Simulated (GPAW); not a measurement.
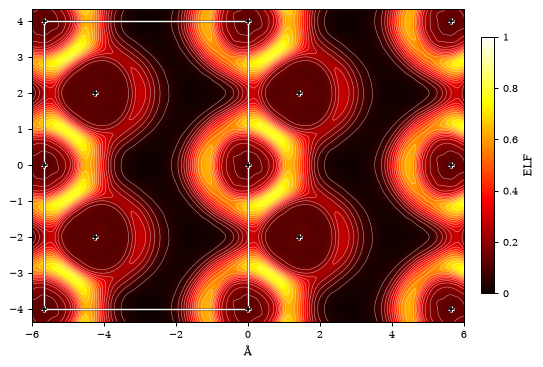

The electron localisation function on a plane through atoms (crosses mark nuclei in the plane).

Theory: GPAW, Kohn-Sham DFT of a periodic cell, PBE, GPAW PAW data sets (gpaw-data 1.2.1).

Candidates:
A. Ta2C, a = 3.11 Å, b = 3.11 Å, c = 4.95 Å, α = 90.00°, β = 90.00°, γ = 120.00°. Space group P-3m1; computed pressure about 5 GPa in this cell.
B. Cu, a = 2.51 Å, b = 2.55 Å, c = 2.55 Å, α = 60.50°, β = 61.82°, γ = 60.98°. Space group P-1; computed pressure about 3 GPa in this cell.
C. GaAs, a = 5.65 Å, b = 5.65 Å, c = 5.65 Å, α = 90.00°, β = 90.00°, γ = 90.00°. Space group F-43m; computed pressure about 4 GPa in this cell.

### Which system is this?

Candidate C: GaAs on the (110) plane of the conventional cell, which holds As and Ga. Ga–As (2.45 Å): the ELF peaks at about 0.75 between the atoms: a covalent bond.

Timing: 3 timed runs behind this (PBE single point) took 4.8 to 79 s of wall time each, on one thread of various AMD EPYC, Arm Neoverse and Intel Xeon processors. The hosts were shared with other jobs, which can slow a run.
